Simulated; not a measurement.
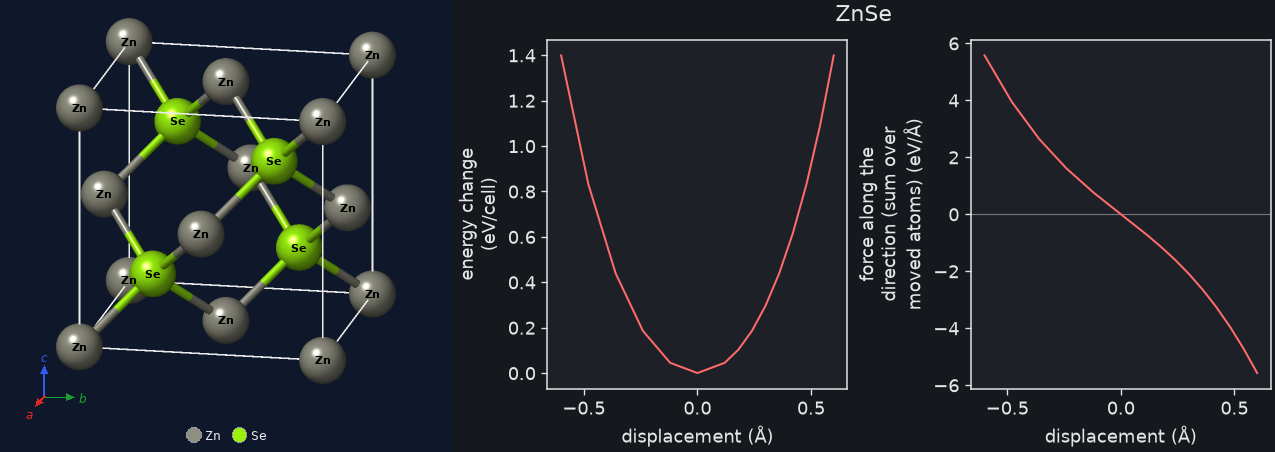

The plot gives the computed energy change and force along the direction (sum over moved atoms) against displacement for ZnSe, space group F-43m (No. 216). The cell is drawn beside the plot.

Structure:
```
CELL_PARAMETERS angstrom
5.66760 0.00000 0.00000
0.00000 -5.66760 0.00000
0.00000 0.00000 -5.66760
ATOMIC_POSITIONS crystal
Zn 0.00000 0.50000 0.50000
Zn 0.50000 0.00000 0.50000
Zn 0.50000 0.50000 0.00000
Zn 0.00000 0.00000 0.00000
Se 0.75000 0.75000 0.75000
Se 0.25000 0.25000 0.75000
Se 0.25000 0.75000 0.25000
Se 0.75000 0.25000 0.25000
```

How it was computed, with an electronic-structure code: one atom of a crystal moved along a line, all else fixed, by plane-wave density functional theory with PAW datasets, free energies less that of the undisturbed cell; scalar-relativistic. Level: PBE, no spin polarisation.

wave cutoff 420 eV; k mesh 6×6×6; occupations Gaussian; smearing width 0.05 eV; k shift (0, 0, 0) (mesh steps); start as given; moved atom 1; direction (−0.7071, 0.7071, 0) (Cartesian unit vector).

The points at displacement −0.48, −0.24, 0.12, 0.36 and 0.6 follow from computed ones by symmetry.

Question: Is the starting structure at a minimum along this coordinate?

Answer: Yes: the energy rises on both sides of the starting structure, which is therefore a minimum along this path.

Question: Read off the course of the force along the direction (sum over moved atoms).

Answer: It falls from 5.6 eV/Å at displacement −0.60 Å to −5.6 eV/Å at 0.60 Å, and changes sign near 0.00 Å.

Limits of the calculation: reference crystal is not relaxed.

Cost: 10 of the runs behind this (PBE single point; inputs of 8 atoms) took 17 to 45 s of wall time each (median 38 s), on 2 threads of Intel Xeon Platinum 8375C (Ice Lake). Launch command: `dft run input.yaml --threads 2 --pin off --max-ram 5120MiB --backend cpu --events-out ev --progress --plain --runs-dir out`. The hosts were shared, and the program was a development build.
